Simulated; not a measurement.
Read the following structure.

```cif
data_structure
_symmetry_space_group_name_H-M 'F m -3 m'
_symmetry_Int_Tables_number 225
_cell_length_a 4.4484
_cell_length_b 4.4484
_cell_length_c 4.4484
_cell_angle_alpha 90.000
_cell_angle_beta 90.000
_cell_angle_gamma 90.000
_cell_volume 88.03
loop_
_atom_site_label
_atom_site_type_symbol
_atom_site_symmetry_multiplicity
_atom_site_Wyckoff_symbol
_atom_site_fract_x
_atom_site_fract_y
_atom_site_fract_z
_atom_site_occupancy
Hf1 Hf 4 b 0.50000 0.00000 0.00000 1
B1 B 4 a 0.00000 0.00000 0.00000 1
```

What does this file describe?

Its composition is HfB. The lattice is face-centred cubic and the space group Fm-3m (No. 225). It belongs to the family called rock salt (NaCl type). Counting shared atoms by their share gives 4 Hf, 4 B, or 8 atoms. Hf is linked to twelve Hf and six B (3.15 Å to Hf, 2.22 Å to B). The neighbours of B are six Hf in an octahedral arrangement at 2.22 Å. The bonds build a three-dimensional framework.

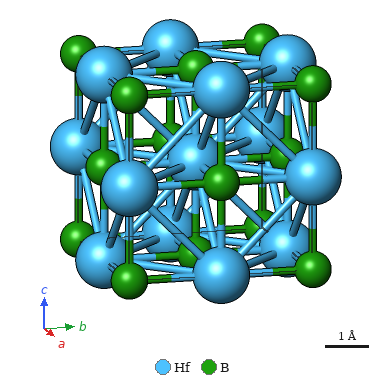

Ball-and-stick representation of a periodic structure, projected slightly off an axis. One conventional unit cell is framed, with atoms on its boundary repeated. Colours: hafnium blue, boron green.

Source of the structure: a structure as deposited in the Crystallography Open Database. It was relaxed with the program, DFT PBEsol, scalar-relativistic, plane waves, PAW under a constraint or pressure on the cell, so some stress remains.

At this level of theory the run's own cell isn't at rest (compressed, at 60 GPa), so its distances can differ from those at equilibrium, the more so the softer the solid.

Time and hardware: the run behind this (2 atoms in its input) took 16 s (wall time) on one thread of Arm Neoverse V2, with a peak memory of 0.36 GiB. The command was `dft run input.yaml --threads 1 --pin off --max-ram 2560MiB --backend cpu --events-out ev --progress --plain --runs-dir out`. The host was shared, so the time is rough. The program was a development build.
